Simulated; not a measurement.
System: SrO, space group P6_3mc (No. 186).

Structure:
```
CELL_PARAMETERS angstrom
4.27547 0.00000 0.00000
-2.13773 3.70266 0.00000
0.00000 0.00000 5.15559
ATOMIC_POSITIONS crystal
Sr 0.33333 0.66667 0.93813
Sr 0.66667 0.33333 0.43813
O 0.33333 0.66667 0.43687
O 0.66667 0.33333 0.93687
```

Calculation: deformation of a crystal at fixed volume, lengths along the axis scaled against those across it, fractional coordinates fixed, by plane-wave density functional theory with PAW datasets, free energies less that of the undisturbed cell; scalar-relativistic. Level: LDA, no spin polarisation.

| setting | value |
| --- | --- |
| wave cutoff | 420 eV |
| k mesh | 9×9×6 |
| occupations | Gaussian |
| smearing width | 0.05 eV |
| k shift | (0, 0, 0) (mesh steps) |
| start | as given |
| path | axial |
| axis direction | (0, 0, 1) (Cartesian unit vector) |

What does the calculation give for the energy change against relative axial ratio? The relative axial ratio takes the values 0.80, 0.85, 0.92, 0.96, 1.00, 1.05, 1.10, 1.20, 1.30.

The energy change is 284 meV/atom at relative axial ratio 0.80 and 227 meV/atom at 1.30; the lowest computed point is at relative axial ratio 1.00 (0 meV/atom), and no other minimum shows.

```tsv
axial ratio relative to the start	energy change (meV/atom)
0.80	284
0.85	129
0.92	27
0.96	5
1.00	0
1.05	11
1.10	35
1.20	115
1.30	227
```

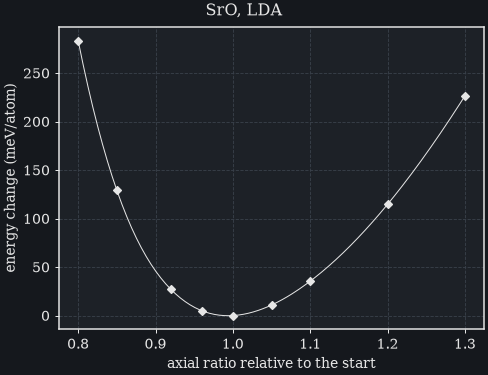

Keep in mind: odd k mesh can miss points on the zone edge; reference crystal is not relaxed; the atomic fractions, and in a volume scan the shape, are frozen while scaling, which makes layered, chain and framework solids too stiff.

Cost: 9 of the runs behind this (LDA single point; inputs of 4 atoms) needed 3.3 to 6.8 s of wall time each (median 3.4 s), on one thread (processor not recorded). The program was a development build.
